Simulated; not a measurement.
**Run report: Si₂N₂O, single-point calculation (part 2 of 2)**

Si₂N₂O (slab, 40 atoms in the cell); DFT PBE, scalar-relativistic, plane waves, PAW, no spin polarisation; cutoff 420 eV, 6×4×1 k-mesh, Gaussian smearing of 0.05 eV. The structure derives from an entry of the Crystallography Open Database. It belongs to a series of runs on one base structure; here: (1 1 1) slab cut from the bulk.

## Output, continued
```
--- Forces (eV/Å), atoms counted from 1 ---
  atom   1  Si    -2.36540920     1.30801374     0.58177989
  atom   2  N      1.64961972    -1.42378821    -0.27765080
  atom   3  N     -0.02232150     0.34848066     0.99543801
  atom   4  Si    -0.02211938     0.97611237    -1.68540647
  atom   5  N      0.24568302    -0.30986509    -0.03790794
  atom   6  Si     0.43548120    -1.59558197    -0.96544163
  atom   7  N      0.47363191     0.07399055     0.70199962
  atom   8  O     -0.39471868    -0.54239127     0.16129180
  atom   9  Si     0.09446414     0.72921859     0.11135681
  atom  10  O     -0.11776554     0.24728247     0.07503025
  atom  11  Si    -0.19147975    -0.03990746    -0.27675966
  atom  12  N      0.17440806     0.35576982     0.59287724
  atom  13  N     -0.02122593    -0.03274381     0.00774403
  atom  14  Si     0.06186278    -0.22872093    -0.21079089
  atom  15  N      0.04698822    -0.02423517     0.19949035
  atom  16  Si    -0.05872228     0.15048716    -0.12377492
  atom  17  N      0.03391539     0.09722810     0.15157884
  atom  18  O     -0.04696465     0.02330828     0.08490266
  atom  19  Si     0.02107052    -0.03765988    -0.15851428
  atom  20  O     -0.02943450    -0.03278940     0.07267695
  atom  21  Si    -0.01375234    -0.01172229    -0.16865746
  atom  22  N      0.04832483    -0.00846122     0.08677720
  atom  23  N      0.00212094    -0.01323022     0.04852297
  atom  24  Si    -0.15198774     0.02166837    -0.08062136
  atom  25  N      0.00089915     0.02448200     0.21224153
  atom  26  Si     0.09091701    -0.14221087    -0.06600719
  atom  27  N      0.11113728     0.01609766     0.17748752
  atom  28  O     -0.07330827     0.00311644     0.01011316
  atom  29  Si     0.26997688     0.15376840    -0.31515806
  atom  30  O     -0.05475078    -0.06307169     0.04382651
  atom  31  Si    -0.11806191     0.46302724    -0.40705134
  atom  32  N     -0.18398945    -0.13226690    -0.32327461
  atom  33  N      0.64636066    -0.18211581     0.44146919
  atom  34  Si     1.23265682    -0.26969298     1.21959295
  atom  35  N      1.48226584    -0.91088509     1.03335415
  atom  36  Si    -4.84009491    -0.28785288    -1.15176773
  atom  37  N      0.70413534    -1.79562205     0.55200100
  atom  38  O     -0.83127636    -0.90025208     1.05773312
  atom  39  Si    -1.43805765     3.76175287    -2.81404027
  atom  40  O      3.14951280     0.23128862     0.44356879
  max |Σ_I F_I| component: 2.99e-5 eV/Å
--- Stress (GPa, compression-positive) ---
       -1.545017       0.894490       0.071402
        0.894490      -0.338199       0.189904
        0.071403       0.189903      -0.141414
  P = ⅓ Tr σ = -0.6749 GPa (-6.749 kbar)
--- Band table (eV; the first three rows and the last of 14) ---
  k-point 0: bands = ["-20.2848", "-20.1264", "-20.0298", "-19.9625", "-19.8820", "-19.8236", "-19.6521", "-17.4268", "-17.0651", "-16.8214", "-16.5385", "-16.3198", "-16.1020", "-16.0013", "-15.8862", "-15.7268", "-15.5974", "-15.5381", "-15.3141", "-15.1979", "-15.1808", "-14.0580", "-13.8881", "-13.5887", "-10.1381", "-10.0047", "-9.7061", "-9.6179", "-9.4557", "-9.3125", "-9.1312", "-8.9511", "-8.2859", "-7.8618", "-7.5587", "-7.4991", "-7.2042", "-7.1211", "-6.9864", "-6.6562", "-6.5544", "-6.4464", "-6.3699", "-6.2029", "-6.1507", "-6.0160", "-5.9193", "-5.8023", "-5.7207", "-5.6467", "-5.4779", "-5.3542", "-5.2355", "-5.1899", "-5.0487", "-4.9353", "-4.8141", "-4.6571", "-4.4527", "-4.2709", "-4.2425", "-4.0644", "-3.9949", "-3.9302", "-3.8887", "-3.7221", "-3.5958", "-3.4249", "-3.3919", "-3.3366", "-3.2102", "-3.1887", "-3.0881", "-2.9589", "-2.9132", "-2.8345", "-2.7973", "-2.6763", "-2.5458", "-2.4663", "-2.2948", "-2.1017", "-2.0338", "-1.9338", "-1.7808", "-1.6276", "-1.4822", "-1.3609", "-1.1763", "-1.1421", "-1.1029", "-1.0540", "-0.9725", "-0.6618", "-0.5721", "-0.5152", "-0.3776", "0.2472", "0.8458", "2.5503", "4.2901", "4.9185", "5.0057", "5.2385", "5.2506", "5.3829", "5.4841", "5.6120", "5.6263", "5.7314", "5.8113", "5.8734", "6.0374", "6.1803", "6.2253", "6.2475", "6.3034", "6.3672", "6.4407", "6.5098", "6.6527", "6.7167", "6.8174", "6.8685", "6.9569", "7.0744", "7.1208", "7.1906", "7.3591", "7.4118", "7.5524", "7.6615", "7.7739", "7.8047", "7.9250", "8.0101"]
  k-point 1: bands = ["-20.2530", "-20.1202", "-20.0364", "-19.9693", "-19.8909", "-19.8167", "-19.6704", "-17.4256", "-17.0332", "-16.8006", "-16.6004", "-16.4734", "-16.2685", "-16.0874", "-15.8902", "-15.6222", "-15.5171", "-15.4382", "-15.2928", "-15.1648", "-14.9826", "-14.1047", "-13.8635", "-13.5054", "-10.2372", "-10.1511", "-9.9532", "-9.6658", "-9.5950", "-9.4535", "-9.0757", "-8.6741", "-8.0786", "-7.7837", "-7.6540", "-7.1849", "-7.1624", "-7.1161", "-6.9687", "-6.7614", "-6.6855", "-6.5837", "-6.4667", "-6.3320", "-6.1539", "-6.0611", "-5.8795", "-5.7870", "-5.7196", "-5.5736", "-5.3215", "-5.2987", "-5.2285", "-5.0743", "-4.9225", "-4.8397", "-4.7920", "-4.6918", "-4.5480", "-4.2599", "-4.1885", "-4.0869", "-3.9712", "-3.9154", "-3.8424", "-3.7998", "-3.6595", "-3.5296", "-3.4694", "-3.3091", "-3.2229", "-3.1773", "-3.0975", "-2.9901", "-2.9062", "-2.8936", "-2.7887", "-2.6281", "-2.6003", "-2.4764", "-2.3090", "-2.1157", "-1.9798", "-1.8966", "-1.7627", "-1.5709", "-1.4401", "-1.3644", "-1.3062", "-1.2160", "-1.1046", "-1.0220", "-0.9964", "-0.7244", "-0.4853", "-0.4540", "-0.4042", "0.3493", "0.8892", "2.5535", "4.6226", "4.9459", "5.1190", "5.1344", "5.2759", "5.3206", "5.4710", "5.4922", "5.5635", "5.5916", "5.7387", "5.8726", "5.9656", "5.9866", "6.1860", "6.2684", "6.3097", "6.3692", "6.3855", "6.5950", "6.6452", "6.7086", "6.8250", "6.9108", "6.9855", "7.0812", "7.2106", "7.2579", "7.3825", "7.4504", "7.5130", "7.6240", "7.7265", "7.7970", "7.9017", "7.9598"]
  k-point 2: bands = ["-20.2023", "-20.1380", "-20.0398", "-19.9664", "-19.9128", "-19.7990", "-19.6942", "-17.4238", "-16.9543", "-16.8615", "-16.6892", "-16.5016", "-16.3710", "-16.1186", "-15.9828", "-15.6387", "-15.5186", "-15.2795", "-15.1982", "-15.0331", "-14.9010", "-14.1416", "-13.8382", "-13.4294", "-10.4312", "-10.2474", "-10.1115", "-9.7431", "-9.7082", "-9.4920", "-9.0399", "-8.2174", "-8.1209", "-7.7695", "-7.5972", "-7.2730", "-7.1382", "-7.0272", "-6.9239", "-6.9126", "-6.7632", "-6.6412", "-6.4960", "-6.3415", "-6.2268", "-6.0273", "-5.8155", "-5.7219", "-5.6210", "-5.5351", "-5.4263", "-5.3430", "-5.1605", "-4.9709", "-4.9242", "-4.7900", "-4.6577", "-4.6344", "-4.4930", "-4.1904", "-4.1026", "-4.0701", "-4.0137", "-3.9427", "-3.8846", "-3.8021", "-3.7447", "-3.6607", "-3.5743", "-3.4789", "-3.3408", "-3.1662", "-3.1183", "-2.9124", "-2.8915", "-2.8484", "-2.7527", "-2.6630", "-2.5586", "-2.4375", "-2.3124", "-2.1752", "-1.9136", "-1.8611", "-1.7114", "-1.5996", "-1.4456", "-1.4047", "-1.3227", "-1.2668", "-1.1215", "-1.0116", "-0.9715", "-0.7281", "-0.5041", "-0.4670", "-0.3359", "0.4211", "0.9460", "2.5543", "4.8619", "4.9224", "5.0796", "5.2608", "5.2893", "5.3337", "5.3681", "5.4774", "5.5862", "5.6857", "5.7436", "5.7571", "5.8200", "6.0528", "6.1208", "6.2082", "6.2706", "6.3194", "6.3825", "6.5089", "6.5778", "6.7312", "6.9077", "6.9190", "7.0159", "7.0385", "7.1334", "7.1947", "7.2817", "7.4322", "7.4741", "7.6532", "7.6686", "7.7243", "7.8232", "7.8771"]
  k-point 13: bands = ["-20.1042", "-20.0487", "-19.9860", "-19.9330", "-19.8655", "-19.7446", "-19.6614", "-17.7730", "-17.4206", "-17.0828", "-16.6934", "-16.2290", "-16.0840", "-16.0050", "-15.8156", "-15.7692", "-15.5911", "-15.5649", "-15.3772", "-15.2092", "-15.1561", "-14.0472", "-13.9709", "-13.5592", "-9.8906", "-9.5187", "-9.3063", "-9.1875", "-9.0600", "-8.8100", "-8.5146", "-8.2520", "-8.0706", "-7.9232", "-7.7575", "-7.5907", "-7.5666", "-7.2437", "-7.1835", "-7.1445", "-6.8696", "-6.7308", "-6.5816", "-6.4161", "-6.3694", "-6.0900", "-5.9585", "-5.8597", "-5.7205", "-5.5926", "-5.4331", "-5.3952", "-5.3454", "-5.1135", "-5.0102", "-4.8596", "-4.5392", "-4.3806", "-4.3388", "-4.2080", "-4.1660", "-4.1320", "-4.0393", "-3.9954", "-3.9174", "-3.8460", "-3.7504", "-3.6559", "-3.5207", "-3.4343", "-3.3941", "-3.3512", "-3.2877", "-3.2266", "-3.1344", "-3.0776", "-2.8896", "-2.7678", "-2.5799", "-2.4331", "-2.2884", "-2.1058", "-2.0086", "-1.8298", "-1.7836", "-1.7179", "-1.6901", "-1.5759", "-1.4330", "-1.3492", "-1.2901", "-1.2044", "-1.0372", "-0.6249", "-0.5195", "-0.4672", "-0.2796", "0.4177", "1.0770", "2.9545", "4.9415", "5.3121", "5.3685", "5.4603", "5.5002", "5.5794", "5.7157", "5.7272", "5.7969", "5.8932", "5.9595", "6.0806", "6.1830", "6.2348", "6.3660", "6.4395", "6.5242", "6.5439", "6.6540", "6.7466", "6.8093", "6.8953", "7.0150", "7.0324", "7.1086", "7.1585", "7.2378", "7.2618", "7.3671", "7.4155", "7.4793", "7.6369", "7.7138", "7.8336", "7.9038", "8.0121"]
```

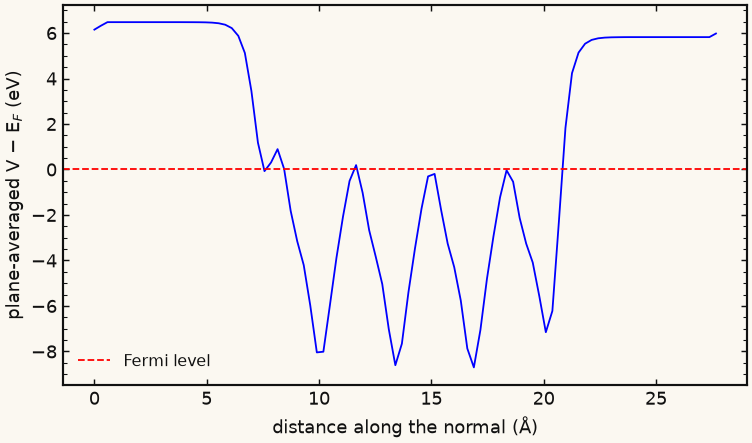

**Figure 1.** Plane average of the electrostatic potential energy of an electron across the cell, from the Fermi level. The vacuum level lies 5.82 eV above the Fermi level on the upper side and 6.48 eV on the lower.

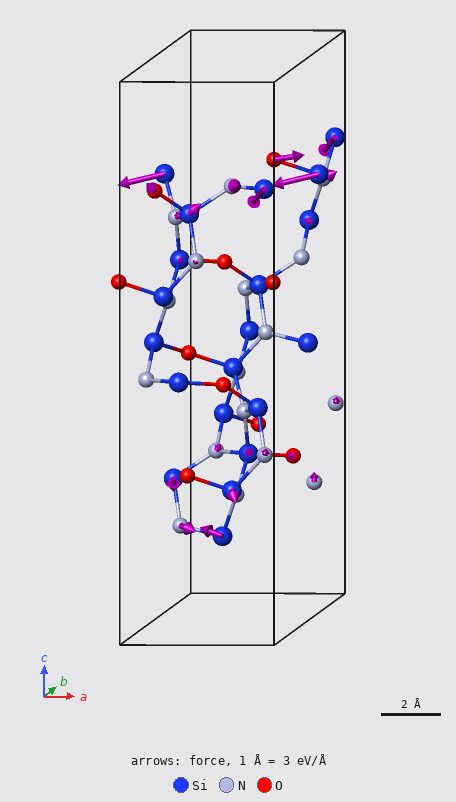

**Figure 2.** Forces on the atoms as pink arrows (ball-and-stick view of the cell of the calculation, with the vacuum cut short, seen slightly off an axis); the smallest are left out. The largest act on Si36 (4.98 eV/Å); Si39 (4.91 eV/Å); O40 (3.19 eV/Å); Si1 (2.76 eV/Å), among others. Atoms are counted from 1 in the order of the input and aren't labelled in the picture. The geometry is not a stationary point of this energy.

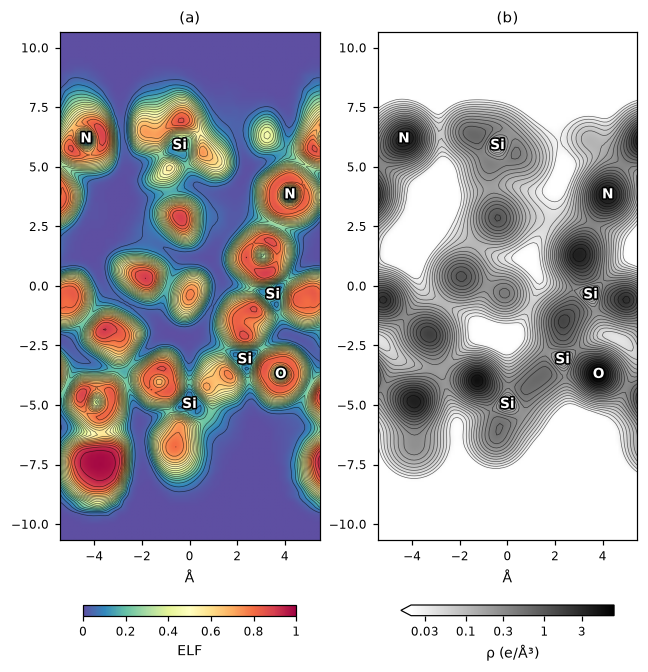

**Figure 3.** (a) ELF; (b) valence pseudo-density on the (11̄0) plane of the calculation cell, a cut from vacuum to vacuum. Atoms in the plane: Si, O and N. Si–O (1.64 Å): ρ at the midpoint is about 1.2 e/Å³; the ELF peaks at about 0.85 between the atoms (a polar covalent bond). The density dies away to nearly zero in the vacuum. The plotted fields are those of the smooth pseudo-waves, so they aren't physical inside the PAW spheres.

The run was set up as follows.

## Input
```yaml
crystal:
  lattice:
    - [5.2707391366, 0.0, 0.0]
    - [2.350543162, 6.7994654911, 0.0]
    - [0.0, 0.0, 27.9570971499]
  atoms:
    - { symbol: Si, position: [0.4989142804, 0.3629271621, 0.2682681954] }
    - { symbol: "N", position: [0.1614069395, 0.5025830205, 0.2723352775] }
    - { symbol: "N", position: [0.8558158078, 0.8808411197, 0.3030679989] }
    - { symbol: Si, position: [0.0503395202, 0.6478033245, 0.3225744031] }
    - { symbol: "N", position: [0.6213855523, 0.2914561163, 0.325632493] }
    - { symbol: Si, position: [0.7034410432, 0.0519287351, 0.3467771387] }
    - { symbol: "N", position: [0.3157944206, 0.6697142154, 0.3563652143] }
    - { symbol: O, position: [0.866479534, 0.5600667096, 0.3574027809] }
    - { symbol: Si, position: [0.6145297695, 0.4774190293, 0.3655864887] }
    - { symbol: O, position: [0.4282568397, 0.021380786, 0.3671687177] }
    - { symbol: Si, position: [0.2676312925, 0.8815444398, 0.3897892243] }
    - { symbol: "N", position: [0.9301239516, 0.0212002982, 0.3938563065] }
    - { symbol: "N", position: [0.6245328199, 0.3994583974, 0.4245890279] }
    - { symbol: Si, position: [0.8190565323, 0.1664206023, 0.444095432] }
    - { symbol: "N", position: [0.3901025644, 0.810073394, 0.4471535219] }
    - { symbol: Si, position: [0.4721580553, 0.5705460128, 0.4682981677] }
    - { symbol: "N", position: [0.0845114327, 0.1883314932, 0.4778862433] }
    - { symbol: O, position: [0.6351965461, 0.0786839873, 0.4789238099] }
    - { symbol: Si, position: [0.3832467816, 0.996036307, 0.4871075177] }
    - { symbol: O, position: [0.1969738518, 0.5399980638, 0.4886897467] }
    - { symbol: Si, position: [0.0363483046, 0.4001617176, 0.5113102533] }
    - { symbol: "N", position: [0.6988409638, 0.5398175759, 0.5153773355] }
    - { symbol: "N", position: [0.3932498321, 0.9180756751, 0.5461100568] }
    - { symbol: Si, position: [0.5877735444, 0.68503788, 0.565616461] }
    - { symbol: "N", position: [0.1588195766, 0.3286906717, 0.5686745509] }
    - { symbol: Si, position: [0.2408750674, 0.0891632906, 0.5898191966] }
    - { symbol: "N", position: [0.8532284449, 0.7069487709, 0.5994072722] }
    - { symbol: O, position: [0.4039135583, 0.597301265, 0.6004448389] }
    - { symbol: Si, position: [0.1519637938, 0.5146535847, 0.6086285467] }
    - { symbol: O, position: [0.9656908639, 0.0586153415, 0.6102107757] }
    - { symbol: Si, position: [0.8050653168, 0.9187789953, 0.6328312823] }
    - { symbol: "N", position: [0.4675579759, 0.0584348537, 0.6368983645] }
    - { symbol: "N", position: [0.1619668442, 0.4366929528, 0.6676310858] }
    - { symbol: Si, position: [0.3564905566, 0.2036551577, 0.68713749] }
    - { symbol: "N", position: [0.9275365887, 0.8473079494, 0.6901955799] }
    - { symbol: Si, position: [0.0095920796, 0.6077805683, 0.7113402256] }
    - { symbol: "N", position: [0.621945457, 0.2255660486, 0.7209283012] }
    - { symbol: O, position: [0.1726305704, 0.1159185428, 0.7219658678] }
    - { symbol: Si, position: [0.9206808059, 0.0332708624, 0.7301495756] }
    - { symbol: O, position: [0.734407876, 0.5772326192, 0.7317318046] }
basis:
  ecutwfc: 420
kpoints:
  mp_grid: { grid: [6, 4, 1] }
hamiltonian:
  xc: pbe
scf:
  occupations: { method: gaussian, width: 0.05 }
output:
  forces: true
  stress: true
  eigenvalues: true
  write_density: true
  write_potential: true
  elf: true
  volumetric_format: npy
efield:
  axis: 3
  dipole_correction: true
  ramp_width: 0.04
```

Command:
```bash
dft run input.yaml --threads 4 --pin off --max-ram 10240MiB --backend cpu --events-out ev --progress --plain --runs-dir out
```

## Results in brief

```csv
quantity,value
outcome,converged
electrons treated,192
free energy,−20885.0915 eV
"vacuum level above the Fermi level, top face",5.82 eV
"vacuum level above the Fermi level, bottom face",6.48 eV
Fermi energy,−0.414 eV
gap on the k-point mesh,0.03 eV
work function (upper face),5.82 eV
largest force (length of the vector),4.984 eV/Å
hardware,"4 threads of Intel Xeon (Granite Rapids), 32 GiB of memory available, shared host"
wall time,66 s (CPU time 4.3 min)
peak memory,3.4 GiB
```

The program warns: the exchange-correlation potential is rough where the density is thin.
